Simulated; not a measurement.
# Ru: geometry relaxation (part 1 of 4)

The run: geometry relaxation of Ru (slab, 22 atoms in the cell). Method and program: DFT PBE+D3(BJ), scalar-relativistic, plane waves, PAW, no spin polarisation.

The structure derives from an entry of the Crystallography Open Database. The input holds or restrains some coordinates. Figures and captions count atoms from 1; the log counts them from 0 in places.

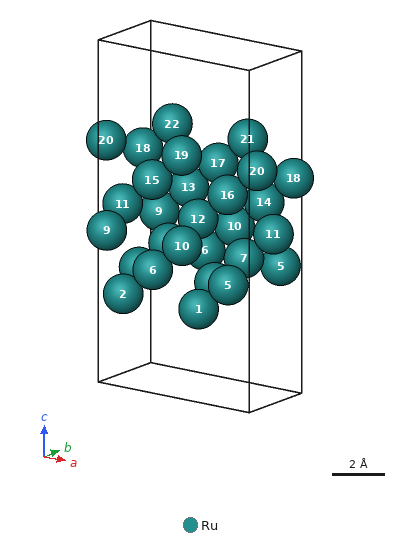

Figure 1. The starting structure (spheres-only view of the cell of the calculation, with the vacuum cut short, seen slightly off an axis; atoms are numbered from 1 in the order of the input).

Key numbers

- outcome: converged under the restraints of the input
- electrons treated: 352
- free energy: −129322.8353 eV
- work function, top face: 4.40 eV
- work function, bottom face: 4.33 eV
- Fermi energy: 4.170 eV
- gap on the k-point mesh: none (metallic)
- final volume: 979.57 Å³
- work function (upper face): 4.40 eV
- largest force (length of the vector) at the end, held atoms and coordinates included: 1.648 eV/Å
- hardware: 8 threads of Arm Neoverse V1, 24 GiB of memory available, shared host
- wall time: 7.7 min (CPU time 61 min)
- peak memory: 7.5 GiB

Remarks

Notes on the run: the exchange-correlation potential is rough where the density is thin.

The input
```yaml
crystal:
  lattice:
    - [9.3447424242, 0.0, 0.0]
    - [-2.336185606, 4.473975585, 0.0]
    - [0.0, 0.0, 23.4302140882]
  atoms:
    - { symbol: Ru, position: [0.6174308551, 0.1363900872, 0.3627794423] }
    - { symbol: Ru, position: [0.1174308551, 0.1363900872, 0.3627794423] }
    - { symbol: Ru, position: [0.5644031972, 0.5909461221, 0.3902235538] }
    - { symbol: Ru, position: [0.0644031972, 0.5909461221, 0.3902235538] }
    - { symbol: Ru, position: [0.8447088726, 0.045502157, 0.4176676654] }
    - { symbol: Ru, position: [0.3447088726, 0.045502157, 0.4176676654] }
    - { symbol: Ru, position: [0.7916812147, 0.5000581919, 0.4451117769] }
    - { symbol: Ru, position: [0.2916812147, 0.5000581919, 0.4451117769] }
    - { symbol: Ru, position: [0.07198689, 0.9546142268, 0.4725558885] }
    - { symbol: Ru, position: [0.57198689, 0.9546142268, 0.4725558885] }
    - { symbol: Ru, position: [0.0189592321, 0.4091702617, 0.5] }
    - { symbol: Ru, position: [0.5189592321, 0.4091702617, 0.5] }
    - { symbol: Ru, position: [0.2992649075, 0.8637262966, 0.5274441115] }
    - { symbol: Ru, position: [0.7992649075, 0.8637262966, 0.5274441115] }
    - { symbol: Ru, position: [0.2462372496, 0.3182823315, 0.5548882231] }
    - { symbol: Ru, position: [0.7462372496, 0.3182823315, 0.5548882231] }
    - { symbol: Ru, position: [0.5265429249, 0.7728383664, 0.5823323346] }
    - { symbol: Ru, position: [0.0265429249, 0.7728383664, 0.5823323346] }
    - { symbol: Ru, position: [0.473515267, 0.2273944013, 0.6097764462] }
    - { symbol: Ru, position: [0.973515267, 0.2273944013, 0.6097764462] }
    - { symbol: Ru, position: [0.7538209424, 0.6819504362, 0.6372205577] }
    - { symbol: Ru, position: [0.2538209424, 0.6819504362, 0.6372205577] }
basis:
  ecutwfc: 420
kpoints:
  mp_grid: { grid: [4, 7, 1] }
hamiltonian:
  xc: pbe
  dispersion: d3bj
scf:
  occupations: { method: gaussian, width: 0.1 }
output:
  forces: true
  eigenvalues: true
  write_density: true
  write_potential: true
  elf: true
  volumetric_format: npy
relax:
  adjacent_minimum: "off"
  f_tol: 0.03
  max_steps: 70
  constraints: [{ sites: [0, 1, 2, 3, 4, 5, 6, 7, 8, 9] }]
efield:
  axis: 3
  dipole_correction: true
```

Launch command:
```bash
dft run input.yaml --threads 8 --pin off --max-ram 22528MiB --backend cpu --events-out ev --progress --plain --runs-dir out
```

The program's output
```
Engine: dft, aarch64-unknown-linux-gnu
Pseudopotentials: kind: paw
Pseudopotential: Ru, paw, valence charge 16, recommended cutoff 420 eV (normal), Ru.paw
Functional definition: PBE
  parameter kappa = 0.804
  parameter beta = 0.06672455060314922
  exchange = pbe_x(kappa = kappa, mu = beta*pi^2/3)
  correlation = pbe_c(beta = beta)
Crystal: 22 atoms, lattice volume = 979.574 Å³
Basis set: ecut = 420 eV, 19175 PW (Γ), exchange–correlation on 128×72×320 points (8 copies of the dense FFT grid, shifted against one another)
Bands: 212, of which v1, the nominal top of the filled ones, is band 176 counted from 1 (175 counted from 0)
Symmetry: 2 space group operations
Space group: C2 (ITA 5), of the structure as read, at distance tolerance 9.9e-5 Å
k-points: 15 of 28 (time reversal used)
Non-local potential: Ru, projectors of the file, l = 0: 3, l = 1: 2, l = 2: 2, l = 3: 1
PAW form: soft (Blöchl's): semilocal exchange-correlation on the pseudo side does not see the compensation charge
PAW one-centre angular grid: Ru, 590 points (default); XC on 64 Gauss nodes
Initial density: superposition of atomic densities (neutral atoms: chi_scale 0, normalization atom), corrected by the library's trained network
Initial wavefunctions: pseudopotential atomic-orbital guess
Functional: x = pbe(κ = 0.804, μ = 0.2195149727645171), c = pbe(β = 0.06672455060314922)
SCF iter   1: F=—  HF=-129322.484320 eV  |F-HF|=—  |Δ(HF+E_count)|=         —  Δρ=6.79e-3  dr2=4.93e-1  ethr=1.77e-3  p=0.000 e·Å  D=4.80e-12 V/Å  ΔV_dip=-0.00 eV  dr2_dipole=3.21e-5  V_vac-E_F(+/−)=4.17/4.17 eV  ⟨swp⟩=7.7  Hψ=13041  notcnv=0
efield: sawtooth ramp at fractional position 0.9500 (placed from the atoms, in the widest stretch of the axis that holds none; the zero of the levels goes with the place), width 0.1000; the density the first Hamiltonian is built on has a dipole p = 0.000 e·Å; the dipole correction subtracts the counter field D = 4.80e-12 V/Å, which shifts the + side's vacuum level by -0.00 eV against the − side's; the planar-averaged density in the ramp window peaks in size at 6.6e-6 e/Å³
preconditioner: auto → LDOS  [metal: Δε(μ)=0.007 eV  Ē_g=4.100 eV  σ=0.100 eV  W_gap=0.04  n_scr=196 (ndim 8)  ℏωp=15.7 eV  f_vac=0.611  D(μ)=29.91/eV (n_scr^D=212)  β→1.0]
SCF iter   2: F=—  HF=-129322.515425 eV  |F-HF|=—  |Δ(HF+E_count)|=   3.11e-2  Δρ=3.08e-3  dr2=6.63e-2  ethr=1.40e-4  p=0.000 e·Å  D=9.78e-6 V/Å  ΔV_dip=-0.00 eV  dr2_dipole=8.73e-5  V_vac-E_F(+/−)=4.29/4.29 eV  ⟨swp⟩=3.0  Hψ=7111  notcnv=0  defer=60
SCF iter   3: F=—  HF=-129322.504719 eV  |F-HF|=—  |Δ(HF+E_count)|=   1.07e-2  Δρ=1.16e-3  dr2=2.55e-2  ethr=1.88e-5  p=0.000 e·Å  D=9.34e-6 V/Å  ΔV_dip=-0.00 eV  dr2_dipole=1.30e-6  V_vac-E_F(+/−)=4.32/4.32 eV  ⟨swp⟩=2.0  Hψ=5103  notcnv=0  defer=60
SCF iter   4: F=—  HF=-129322.501747 eV  |F-HF|=—  |Δ(HF+E_count)|=   2.97e-3  Δρ=4.81e-4  dr2=1.66e-3  ethr=7.24e-6  p=0.000 e·Å  D=4.92e-6 V/Å  ΔV_dip=-0.00 eV  dr2_dipole=5.93e-8  V_vac-E_F(+/−)=4.34/4.34 eV  ⟨swp⟩=2.0  Hψ=4190  notcnv=0  defer=60
SCF iter   5: F=—  HF=-129322.501273 eV  |F-HF|=—  |Δ(HF+E_count)|=   4.74e-4  Δρ=1.10e-4  dr2=2.82e-4  ethr=4.72e-7  p=0.000 e·Å  D=4.33e-6 V/Å  ΔV_dip=-0.00 eV  dr2_dipole=2.24e-8  V_vac-E_F(+/−)=4.34/4.34 eV  ⟨swp⟩=2.5  Hψ=5766  notcnv=0  defer=47
SCF iter   6: F=-129322.501313 eV  HF=-129322.501309 eV  |F-HF|=4.24e-6  |Δ(HF+E_count)|=   3.60e-5  Δρ=2.68e-5  dr2=1.09e-5  ethr=6.39e-9  p=0.000 e·Å  D=9.56e-7 V/Å  ΔV_dip=-0.00 eV  dr2_dipole=7.56e-9  V_vac-E_F(+/−)=4.35/4.35 eV  ⟨swp⟩=20.8  Hψ=34923  notcnv=0
WARN: dispersion: an atom stands within reach of a switch of its C6 between two reference coordination numbers of its element: through that C6 alone, e_disp changes by 0.025 eV or more while the distances to its neighbours run over a stretch of 0.05 Å that contains this geometry (sites counted from 0 in the run's list of atoms or, in a supercell that it derives, in that cell's: here a list of 22) — site 0 (Ru): coordination number 5.500 (about 5.27 to 5.73 with every neighbour 0.05 Å farther or nearer), switch near 5.374 between the references 8.889 (weight 1.00) and 1.858 (weight 0.00), e_disp changing by some 0.16 eV; site 1 (Ru): coordination number 5.500 (about 5.27 to 5.73 with every neighbour 0.05 Å farther or nearer), switch near 5.374 between the references 8.889 (weight 1.00) and 1.858 (weight 0.00), e_disp changing by some 0.16 eV; site 20 (Ru): coordination number 5.500 (about 5.27 to 5.73 with every neighbour 0.05 Å farther or nearer), switch near 5.374 between the references 8.889 (weight 1.00) and 1.858 (weight 0.00), e_disp changing by some 0.16 eV; site 21 (Ru): coordination number 5.500 (about 5.27 to 5.73 with every neighbour 0.05 Å farther or nearer), switch near 5.374 between the references 8.889 (weight 1.00) and 1.858 (weight 0.00), e_disp changing by some 0.16 eV; some 0.65 eV in sum. This is how the published method behaves, and the energy and the forces stay consistent. Where you compare this geometry's total energy with another's, compare their components.e_disp too, and, where the geometries are yours to choose, keep both on one side of the switch, which a site's coordination number tells: a relaxation that ends in reach of it can search the other side under relax.adjacent_minimum: search, except where no move that the cell, the constraints and the symmetry allow carries the atom there
SCF 1 converged in 6 iterations: F = -129322.501313 eV  dr2 = 1.09e-5
  greatest PAW one-centre occupation: 0.999 electrons in one spin orbital (limit 2), on the Ru atom at site 1 (counted from 0), in its partial waves of l = 0
relax step   1: F+E_penalty+E_count = -129322.50131323 eV  Δ(F+E_penalty+E_count) = +0.000e0 eV  max|allowed force component| = 1.620e0 eV/Å  Δτ_max = 0.0000 Å  (6 SCF iters, dr2 threshold 2.25e-5 eV, accepted)
Initial density: handed on by an earlier stage of this run
Initial wavefunctions: those handed on with the density
iter 1 solved again at ethr=1.47e-3 eV; its pass at ethr=3.10e-3 eV (dr2=5.17e0 eV) is discarded
SCF iter   1: F=—  HF=-129322.995149 eV  |F-HF|=—  |Δ(HF+E_count)|=         —  Δρ=1.31e-2  dr2=4.78e0  ethr=1.47e-3  p=0.000 e·Å  D=1.27e-6 V/Å  ΔV_dip=-0.00 eV  dr2_dipole=6.74e-1  V_vac-E_F(+/−)=4.33/4.33 eV  ⟨swp⟩=1.0  Hψ=9100  notcnv=0  defer=327
efield: sawtooth ramp at fractional position 0.9500 (handed on by an earlier solve), width 0.1000; the density the first Hamiltonian is built on has a dipole p = 0.000 e·Å; the dipole correction subtracts the counter field D = 1.27e-6 V/Å, which shifts the + side's vacuum level by -0.00 eV against the − side's; the planar-averaged density in the ramp window peaks in size at 9.7e-7 e/Å³
preconditioner: auto → LDOS  [metal: Δε(μ)=0.013 eV  Ē_g=4.196 eV  σ=0.100 eV  W_gap=0.07  n_scr=196 (ndim 8)  ℏωp=15.7 eV  f_vac=0.617  D(μ)=29.80/eV (n_scr^D=212)  β→1.0]
SCF iter   2: F=—  HF=-129322.796442 eV  |F-HF|=—  |Δ(HF+E_count)|=   1.99e-1  Δρ=4.20e-3  dr2=1.74e-1  ethr=1.36e-3  p=-0.008 e·Å  D=-1.53e-3 V/Å  ΔV_dip=0.04 eV  dr2_dipole=5.28e-3  V_vac-E_F(+/−)=4.37/4.33 eV  ⟨swp⟩=2.4  Hψ=3731  notcnv=0  defer=327
SCF iter   3: F=—  HF=-129322.800707 eV  |F-HF|=—  |Δ(HF+E_count)|=   4.26e-3  Δρ=2.34e-3  dr2=6.05e-2  ethr=4.94e-5  p=-0.010 e·Å  D=-1.87e-3 V/Å  ΔV_dip=0.04 eV  dr2_dipole=1.09e-4  V_vac-E_F(+/−)=4.38/4.33 eV  ⟨swp⟩=3.0  Hψ=6678  notcnv=0  defer=327
SCF iter   4: F=—  HF=-129322.787309 eV  |F-HF|=—  |Δ(HF+E_count)|=   1.34e-2  Δρ=5.82e-4  dr2=4.41e-3  ethr=1.72e-5  p=-0.014 e·Å  D=-2.60e-3 V/Å  ΔV_dip=0.06 eV  dr2_dipole=5.86e-5  V_vac-E_F(+/−)=4.39/4.33 eV  ⟨swp⟩=2.0  Hψ=4539  notcnv=0  defer=329
SCF iter   5: F=—  HF=-129322.786903 eV  |F-HF|=—  |Δ(HF+E_count)|=   4.05e-4  Δρ=1.57e-4  dr2=3.81e-4  ethr=1.25e-6  p=-0.017 e·Å  D=-3.05e-3 V/Å  ΔV_dip=0.07 eV  dr2_dipole=5.93e-6  V_vac-E_F(+/−)=4.40/4.33 eV  ⟨swp⟩=2.6  Hψ=5500  notcnv=0  defer=329
SCF iter   6: F=—  HF=-129322.787136 eV  |F-HF|=—  |Δ(HF+E_count)|=   2.33e-4  Δρ=6.02e-5  dr2=6.69e-5  ethr=1.08e-7  p=-0.018 e·Å  D=-3.41e-3 V/Å  ΔV_dip=0.08 eV  dr2_dipole=4.05e-6  V_vac-E_F(+/−)=4.41/4.33 eV  ⟨swp⟩=2.8  Hψ=4955  notcnv=0  defer=329
SCF iter   7: F=-129322.787154 eV  HF=-129322.787149 eV  |F-HF|=4.93e-6  |Δ(HF+E_count)|=   1.31e-5  Δρ=2.04e-5  dr2=7.85e-6  ethr=1.90e-8  p=-0.020 e·Å  D=-3.63e-3 V/Å  ΔV_dip=0.09 eV  dr2_dipole=9.03e-7  V_vac-E_F(+/−)=4.41/4.33 eV  ⟨swp⟩=22.5  Hψ=37508  notcnv=0
WARN: dispersion: an atom stands within reach of a switch of its C6 between two reference coordination numbers of its element: through that C6 alone, e_disp changes by 0.025 eV or more while the distances to its neighbours run over a stretch of 0.05 Å that contains this geometry (sites counted from 0 in the run's list of atoms or, in a supercell that it derives, in that cell's: here a list of 22) — site 0 (Ru): coordination number 5.502 (about 5.27 to 5.73 with every neighbour 0.05 Å farther or nearer), switch near 5.374 between the references 8.889 (weight 1.00) and 1.858 (weight 0.00), e_disp changing by some 0.16 eV; site 1 (Ru): coordination number 5.502 (about 5.27 to 5.73 with every neighbour 0.05 Å farther or nearer), switch near 5.374 between the references 8.889 (weight 1.00) and 1.858 (weight 0.00), e_disp changing by some 0.16 eV; some 0.32 eV in sum. This is how the published method behaves, and the energy and the forces stay consistent. Where you compare this geometry's total energy with another's, compare their components.e_disp too, and, where the geometries are yours to choose, keep both on one side of the switch, which a site's coordination number tells: a relaxation that ends in reach of it can search the other side under relax.adjacent_minimum: search, except where no move that the cell, the constraints and the symmetry allow carries the atom there
SCF 2 converged in 7 iterations: F = -129322.787154 eV  dr2 = 7.85e-6
[... from here on the iterations of each SCF are left out, up to the last one ...]
relax step   2: F+E_penalty+E_count = -129322.78715401 eV  Δ(F+E_penalty+E_count) = -2.858e-1 eV  max|allowed force component| = 7.182e-1 eV/Å  Δτ_max = 0.1949 Å  (7 SCF iters, dr2 threshold 1.00e-4 eV, accepted)
efield: sawtooth ramp at fractional position 0.9500 (handed on by an earlier solve), width 0.1000; the density the first Hamiltonian is built on has a dipole p = -0.020 e·Å; the dipole correction subtracts the counter field D = -3.63e-3 V/Å, which shifts the + side's vacuum level by +0.09 eV against the − side's; the planar-averaged density in the ramp window peaks in size at 9.8e-7 e/Å³
preconditioner: auto → LDOS  [metal: Δε(μ)=0.006 eV  Ē_g=4.170 eV  σ=0.100 eV  W_gap=0.03  n_scr=196 (ndim 8)  ℏωp=15.7 eV  f_vac=0.616  D(μ)=29.53/eV (n_scr^D=204)  β→1.0]
WARN: dispersion: an atom stands within reach of a switch of its C6 between two reference coordination numbers of its element: through that C6 alone, e_disp changes by 0.025 eV or more while the distances to its neighbours run over a stretch of 0.05 Å that contains this geometry (sites counted from 0 in the run's list of atoms or, in a supercell that it derives, in that cell's: here a list of 22) — site 0 (Ru): coordination number 5.503 (about 5.27 to 5.73 with every neighbour 0.05 Å farther or nearer), switch near 5.374 between the references 8.889 (weight 1.00) and 1.858 (weight 0.00), e_disp changing by some 0.16 eV; site 1 (Ru): coordination number 5.503 (about 5.27 to 5.73 with every neighbour 0.05 Å farther or nearer), switch near 5.374 between the references 8.889 (weight 1.00) and 1.858 (weight 0.00), e_disp changing by some 0.16 eV; some 0.32 eV in sum. This is how the published method behaves, and the energy and the forces stay consistent. Where you compare this geometry's total energy with another's, compare their components.e_disp too, and, where the geometries are yours to choose, keep both on one side of the switch, which a site's coordination number tells: a relaxation that ends in reach of it can search the other side under relax.adjacent_minimum: search, except where no move that the cell, the constraints and the symmetry allow carries the atom there
SCF 3 converged in 5 iterations: F = -129322.833112 eV  dr2 = 6.74e-6
relax step   3: F+E_penalty+E_count = -129322.83311244 eV  Δ(F+E_penalty+E_count) = -4.596e-2 eV  max|allowed force component| = 1.026e-1 eV/Å  Δτ_max = 0.0398 Å  (5 SCF iters, dr2 threshold 3.22e-5 eV, accepted)
efield: sawtooth ramp at fractional position 0.9500 (handed on by an earlier solve), width 0.1000; the density the first Hamiltonian is built on has a dipole p = -0.017 e·Å; the dipole correction subtracts the counter field D = -3.08e-3 V/Å, which shifts the + side's vacuum level by +0.07 eV against the − side's; the planar-averaged density in the ramp window peaks in size at 7.5e-7 e/Å³
preconditioner: auto → LDOS  [metal: Δε(μ)=0.002 eV  Ē_g=4.167 eV  σ=0.100 eV  W_gap=0.01  n_scr=196 (ndim 8)  ℏωp=15.7 eV  f_vac=0.616  D(μ)=29.44/eV (n_scr^D=204)  β→1.0]
WARN: dispersion: an atom stands within reach of a switch of its C6 between two reference coordination numbers of its element: through that C6 alone, e_disp changes by 0.025 eV or more while the distances to its neighbours run over a stretch of 0.05 Å that contains this geometry (sites counted from 0 in the run's list of atoms or, in a supercell that it derives, in that cell's: here a list of 22) — site 0 (Ru): coordination number 5.503 (about 5.27 to 5.73 with every neighbour 0.05 Å farther or nearer), switch near 5.374 between the references 8.889 (weight 1.00) and 1.858 (weight 0.00), e_disp changing by some 0.16 eV; site 1 (Ru): coordination number 5.503 (about 5.27 to 5.73 with every neighbour 0.05 Å farther or nearer), switch near 5.374 between the references 8.889 (weight 1.00) and 1.858 (weight 0.00), e_disp changing by some 0.16 eV; some 0.32 eV in sum. This is how the published method behaves, and the energy and the forces stay consistent. Where you compare this geometry's total energy with another's, compare their components.e_disp too, and, where the geometries are yours to choose, keep both on one side of the switch, which a site's coordination number tells: a relaxation that ends in reach of it can search the other side under relax.adjacent_minimum: search, except where no move that the cell, the constraints and the symmetry allow carries the atom there
SCF 4 converged in 6 iterations: F = -129322.834894 eV  dr2 = 6.96e-8
relax step   4: F+E_penalty+E_count = -129322.83489353 eV  Δ(F+E_penalty+E_count) = -1.781e-3 eV  max|allowed force component| = 3.126e-2 eV/Å  Δτ_max = 0.0057 Å  (6 SCF iters, accepted)
efield: sawtooth ramp at fractional position 0.9500 (handed on by an earlier solve), width 0.1000; the density the first Hamiltonian is built on has a dipole p = -0.016 e·Å; the dipole correction subtracts the counter field D = -2.97e-3 V/Å, which shifts the + side's vacuum level by +0.07 eV against the − side's; the planar-averaged density in the ramp window peaks in size at 7.3e-7 e/Å³
preconditioner: auto → LDOS  [metal: Δε(μ)=0.005 eV  Ē_g=4.169 eV  σ=0.100 eV  W_gap=0.03  n_scr=196 (ndim 8)  ℏωp=15.7 eV  f_vac=0.616  D(μ)=29.33/eV (n_scr^D=204)  β→1.0]
WARN: dispersion: an atom stands within reach of a switch of its C6 between two reference coordination numbers of its element: through that C6 alone, e_disp changes by 0.025 eV or more while the distances to its neighbours run over a stretch of 0.05 Å that contains this geometry (sites counted from 0 in the run's list of atoms or, in a supercell that it derives, in that cell's: here a list of 22) — site 0 (Ru): coordination number 5.503 (about 5.27 to 5.73 with every neighbour 0.05 Å farther or nearer), switch near 5.374 between the references 8.889 (weight 1.00) and 1.858 (weight 0.00), e_disp changing by some 0.16 eV; site 1 (Ru): coordination number 5.503 (about 5.27 to 5.73 with every neighbour 0.05 Å farther or nearer), switch near 5.374 between the references 8.889 (weight 1.00) and 1.858 (weight 0.00), e_disp changing by some 0.16 eV; some 0.32 eV in sum. This is how the published method behaves, and the energy and the forces stay consistent. Where you compare this geometry's total energy with another's, compare their components.e_disp too, and, where the geometries are yours to choose, keep both on one side of the switch, which a site's coordination number tells: a relaxation that ends in reach of it can search the other side under relax.adjacent_minimum: search, except where no move that the cell, the constraints and the symmetry allow carries the atom there
SCF 5 converged in 7 iterations: F = -129322.834310 eV  dr2 = 1.55e-8
relax step   5: F+E_penalty+E_count = -129322.83430981 eV  Δ(F+E_penalty+E_count) = +5.837e-4 eV  max|allowed force component| = 4.829e-2 eV/Å  Δτ_max = 0.0094 Å  (7 SCF iters, rejected (line search))
```
